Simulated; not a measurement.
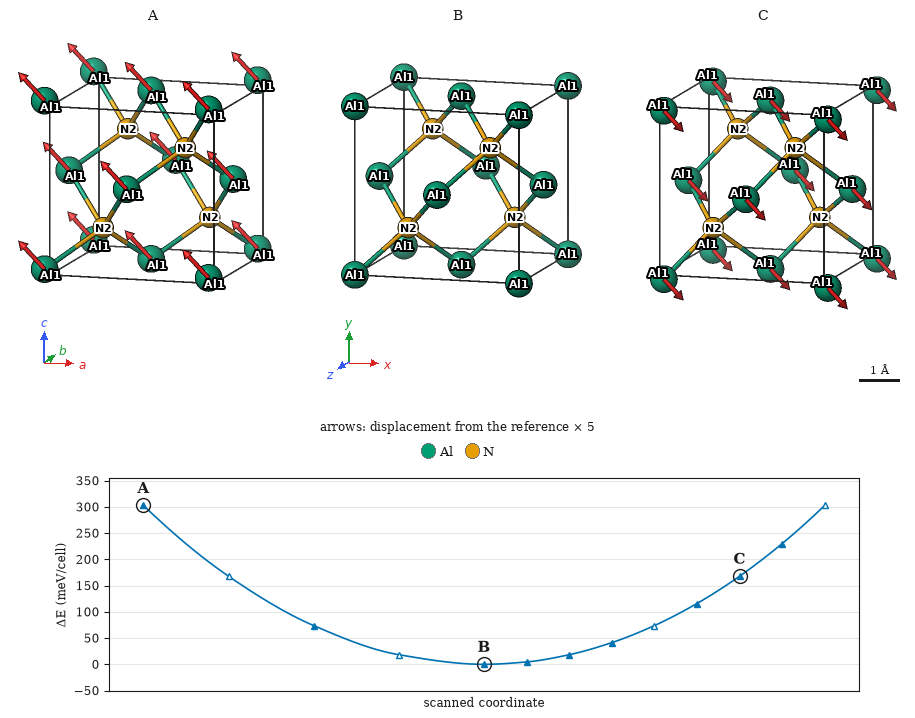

Frames of a one-coordinate scan of crystalline AlN (F-43m). Hollow markers are points alike by symmetry, not computed again. A ball-and-stick model of the conventional cell (4 times the calculation's cell), seen slightly off an axis. Red arrows: displacements from the reference. Lengths and directions refer to the drawn axes.

Computed with DFT PBE, scalar-relativistic, plane waves, PAW. Set-up: plane-wave cutoff 420 eV; k-point mesh 10 × 10 × 10; occupations gaussian; smearing width 0.05 eV; no spin polarisation. Energies (free energies at the smearing named) are counted from the cell as listed in its source, which wasn't relaxed.

**What is being scanned?**

The whole Al sublattice is shifted rigidly, along Cartesian [1 -1 0], all else fixed. In the frames the displacement is −0.20 Å (A), 0.00 Å (B), 0.15 Å (C). Of the computed points the lowest is at the displacement 0.00 Å, 0 meV/cell. A fit over the points gives a curvature at zero of about 15 eV/Å² per cell. The well is symmetric. At the highest point the shortest interatomic distance is 1.73 Å, against 1.89 Å in the reference. The distortion takes the space group from F-43m to Cm.

Cost: 9 of the runs behind this (PBE single point; inputs of 2 atoms) needed 0.73 to 6.9 s of wall time each (median 4.8 s), on one thread of Arm Neoverse V1 or Intel Xeon 6975P-C (Granite Rapids). The hosts were shared, so the times are rough. The program was a development build.
